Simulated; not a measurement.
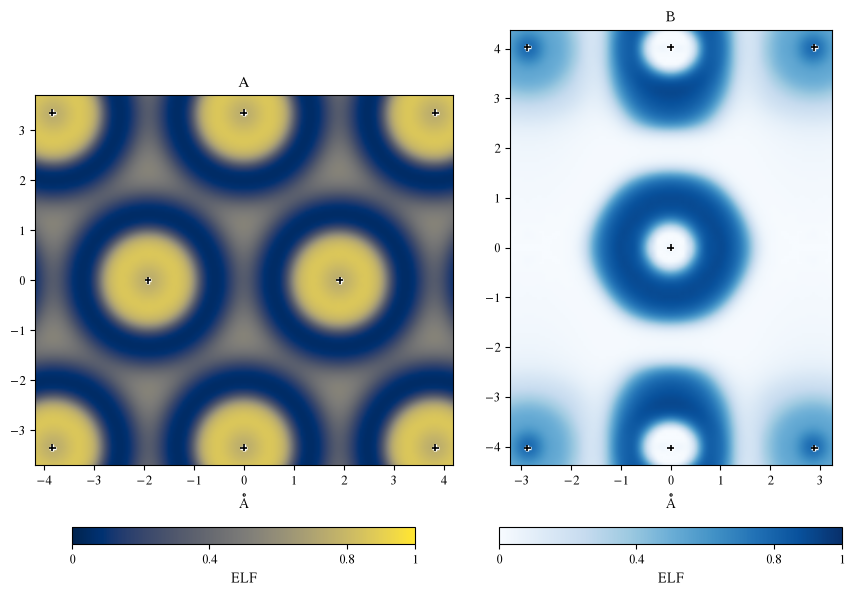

The ELF of 2 systems, each on a plane through atoms (crosses mark nuclei in the plane).

Theory: DFT PBEsol, scalar-relativistic, plane waves, PAW.

System 1: Ca, the (011) plane of the conventional cell. Space group I4/mmm; changed on purpose from its base cell (strain -0.030 along x and y, -0.015 along z, atoms carried along).

```cif
data_structure
_symmetry_space_group_name_H-M 'P 1'
_symmetry_Int_Tables_number 1
_cell_length_a 3.8330
_cell_length_b 3.8330
_cell_length_c 5.5046
_cell_angle_alpha 90.000
_cell_angle_beta 90.000
_cell_angle_gamma 90.000
_cell_volume 80.87
loop_
_atom_site_label
_atom_site_type_symbol
_atom_site_fract_x
_atom_site_fract_y
_atom_site_fract_z
_atom_site_occupancy
Ca1 Ca 0.00000 0.00000 0.00000 1
Ca2 Ca 0.50000 0.50000 0.50000 1
```

System 2: CsHgBr$_{3}$, the (011) plane of the conventional cell. Space group P4/mmm; changed on purpose from its base cell (strain +0.000 along x and y, -0.025 along z, atoms carried along); computed pressure about −2 GPa in this cell.

```yaml
crystal:
  lattice:
    - [5.77000, 0.00000, 0.00000]
    - [0.00000, 5.77000, 0.00000]
    - [0.00000, 0.00000, 5.62575]
  atoms:
    - { symbol: Cs, position: [0.00000, 0.00000, 0.00000] }
    - { symbol: Hg, position: [0.50000, 0.50000, 0.50000] }
    - { symbol: Br, position: [0.00000, 0.50000, 0.50000] }
    - { symbol: Br, position: [0.50000, 0.00000, 0.50000] }
    - { symbol: Br, position: [0.50000, 0.50000, 0.00000] }
```

Question: Match each panel to its system.

Answer: Panel A is system 1, Ca: the plane holds Ca. Ca–Ca (3.83 Å): the ELF is about 0.30 at the midpoint: no shared electron pair shows on this line. Panel B is system 2, CsHgBr$_{3}$: the plane holds Cs, Hg and Br. Cs–Br (4.03 Å): the ELF is about 0 at the midpoint: no shared electron pair shows on this line.

Of two timed runs behind this (PBEsol single point), the shorter needed 6.4 s of wall time and the longer 33 s, on one thread of Arm Neoverse V1. Launch command: `dft run input.yaml --threads 1 --pin off --max-ram 2560MiB --backend cpu --events-out ev --progress --plain --runs-dir out`. The hosts were shared with other jobs. The program was a development build.
